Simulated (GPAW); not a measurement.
System: wurtzite AlAs, space group P6_3mc, 4 atoms in the cell.

```
As Al
1.0
     4.00239    0.00000    0.00000
    -2.00120    3.46617    0.00000
     0.00000    0.00000    6.57780
As Al
2 2
Cartesian
  2.0012 1.1554 5.7577
  0.0000 2.3108 2.4688
  2.0012 1.1554 3.2934
  0.0000 2.3108 0.0045
```

Level of theory: PBE, GPAW PAW data sets (gpaw-data 1.2.1), no spin polarisation, no spin-orbit coupling, 6×6×4 k mesh, 600 eV cutoff, Fermi-Dirac smearing of 0.05 eV; code GPAW 26.7.0.

What does the calculation give for the electronic structure? The path is Γ–M–K–Γ–A–L–H–A|L–M|K–H.

The material is gapped. The gap along this path is 1.71 eV and indirect, from the valence-band top at Γ to the conduction-band bottom between L and M; the smallest direct gap is 1.78 eV, at Γ. At M the lowest conduction band lies only 0.03 eV higher. Two bands meet at the valence-band top at Γ: it is doubly degenerate (spin aside). The next level lies only 0.12 eV lower. The top valence band spans 2.5 eV and the lowest conduction band 1.9 eV. The direct gaps are 2.65 eV at M, 3.63 eV at L and 3.09 eV at A.

Spin-orbit coupling is left out, which matters for As. LDA, GGA and most meta-GGA functionals understate gaps. The usual form of AlAs is zincblende.

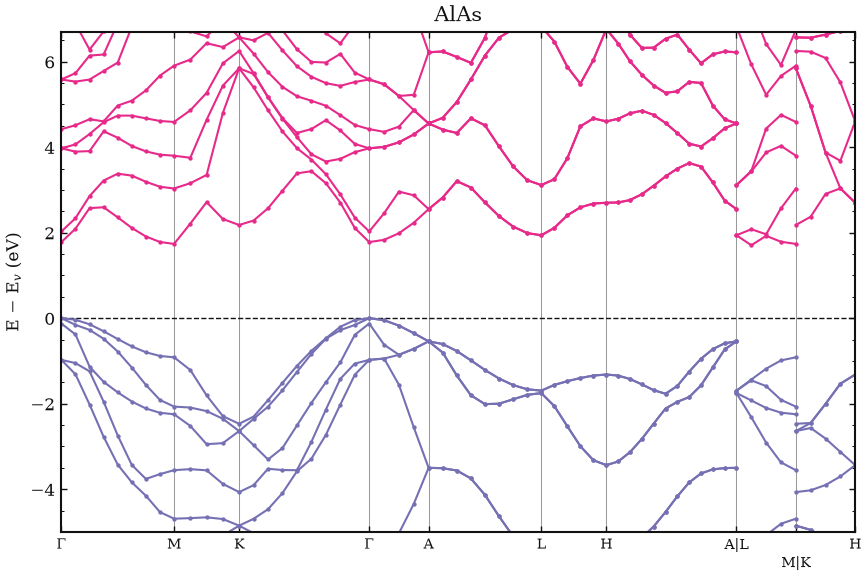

Band structure. Energies are counted from the top of the valence band.

Time and hardware: the PBE band structure behind this (4 atoms in its input) took 76 s of wall time on one thread of Arm Neoverse V1. The host was shared with other jobs, which can slow a run.
